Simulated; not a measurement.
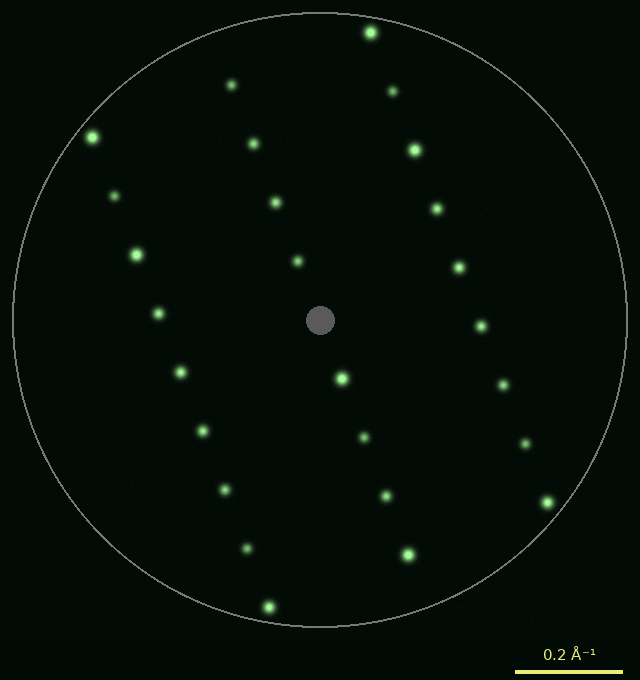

Simulated LEED pattern at 75 eV and normal incidence, from the upper face of a slab model. Spot positions follow from the surface net; brightness is a rough single-scattering estimate from the outer layers, good only for telling present from absent.

Find the real-space surface cell from the pattern.

The spots form a rectangular reciprocal net with shortest vectors 0.118 and 0.279 Å⁻¹ at 90.0°. The primitive real-space mesh has edges 3.58 and 8.48 Å at 90.0° (or its supplement) and area 30.4 Å².

The slab has composition InN (24 atoms a cell, 11.4 Å thick). Structure: the geometry relaxed in a fixed cell with the program, DFT PBE, scalar-relativistic, plane waves, PAW.

```
N In
1.0
     3.58053    0.00000    0.00000
     0.00000    8.48263    0.00000
     0.00000    0.00000   26.79617
N In
12 12
Direct
  0.50000 0.00195 0.28647
  0.50000 0.48217 0.30562
  0.00000 0.17530 0.36369
  0.00000 0.76311 0.38264
  0.50000 0.44647 0.43764
  0.50000 0.02493 0.46527
  0.00000 0.71053 0.51743
  0.00000 0.29428 0.54072
  0.50000 0.97924 0.59827
  0.50000 0.56044 0.62044
  0.00000 0.24904 0.67459
  0.00000 0.81969 0.69896
  0.00000 0.35701 0.30705
  0.00000 0.94482 0.32221
  0.50000 0.61878 0.37445
  0.50000 0.20683 0.40729
  0.00000 0.88154 0.45529
  0.00000 0.47745 0.48249
  0.50000 0.14801 0.53649
  0.50000 0.74692 0.56273
  0.00000 0.42050 0.61036
  0.00000 0.00738 0.64553
  0.50000 0.69424 0.69349
  0.50000 0.34395 0.71087
```

Which atoms form the outermost layer?

The highest atoms of the upper face (within 0.6 Å of the top) are In, N; the spot positions alone do not show this.

The PBE relaxation behind this (24 atoms in its input) took 41 min of wall time on 2 threads of Arm Neoverse V1, with a peak memory of 2.3 GiB. Launch command: `dft run input.yaml --threads 2 --pin off --max-ram 6144MiB --backend cpu --events-out ev --progress --plain --runs-dir out`. The host was shared with other jobs. The program was a development build.
